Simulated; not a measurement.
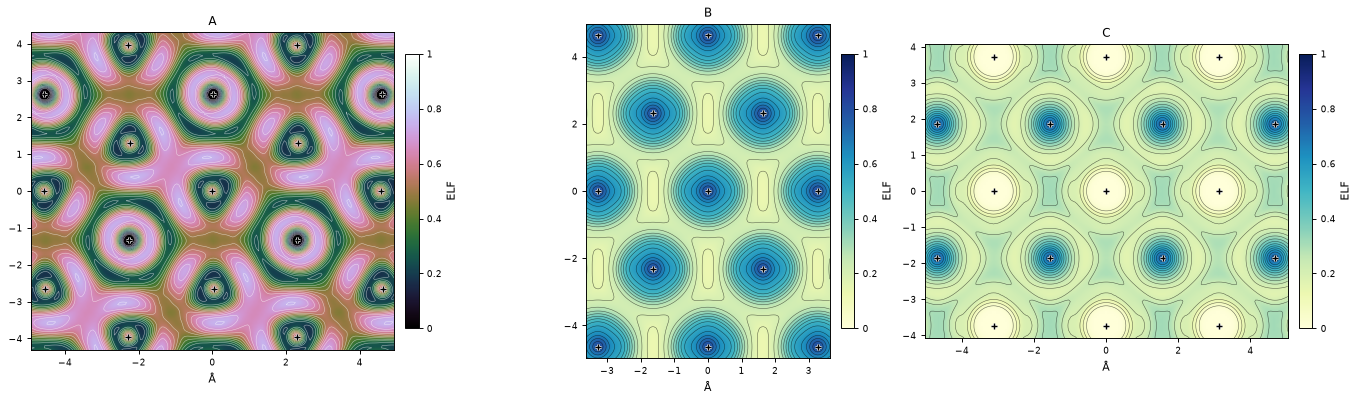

The electron localisation function of 3 systems, each on a plane through atoms (crosses mark nuclei in the plane).

Computed with an electronic-structure code, DFT r2SCAN, scalar-relativistic, plane waves, PAW.

System 1: ZnNi, the (110) plane of the conventional cell. Space group P4/mmm; changed on purpose from its base cell (volume × 0.94, shape and atoms relaxed); computed pressure about 12 GPa in this cell; computed without spin polarisation.

System 2: Si2W, the (001) plane of the conventional cell. Space group P6₂22; a structure from a database of computed crystals, not necessarily the ambient phase; started from the database_180 prototype, which need not be the ambient phase.

System 3: Au, the (11̄0) plane of the conventional cell. Space group Im-3m; a structure from a database of computed crystals, not necessarily the ambient phase; computed without spin polarisation.

```yaml
crystal:
  lattice:
    - [3.27538, 0.00000, 0.00000]
    - [0.00000, 3.27538, 0.00000]
    - [0.00000, 0.00000, 3.27538]
  atoms:
    - { symbol: Au, position: [0.00000, 0.00000, 0.00000] }
    - { symbol: Au, position: [0.50000, 0.50000, 0.50000] }
```

Question: Which map belongs to which system?

Answer: Panel A is system 2, Si2W: the plane holds Si and W. Si–W (2.63 Å): the ELF peaks at about 0.75 in the valence shell of Si, 0.9 Å from its nucleus, and is about 0.45 at the midpoint. Panel B is system 3, Au: the plane holds Au. Au–Au (2.84 Å): the ELF is about 0.20 at the midpoint (no shared electron pair shows on this line). Panel C is system 1, ZnNi: the plane holds Zn and Ni. Zn–Ni (2.43 Å): the ELF is about 0.25 at the midpoint (no localised pair shows between them).

Wall time of the runs: r2SCAN fixed-volume relaxation (2 atoms), 39 s; r2SCAN cell relaxation (2 runs), 40 s to 3.8 min each. They ran on one thread of Arm Neoverse V1 or Arm Neoverse V2. Launch command of the longest: `dft run input.yaml --threads 1 --pin off --max-ram 3072MiB --backend cpu --events-out ev --progress --plain --runs-dir out`. Each time covers all that its run computed. The hosts were shared, and the program was a development build.
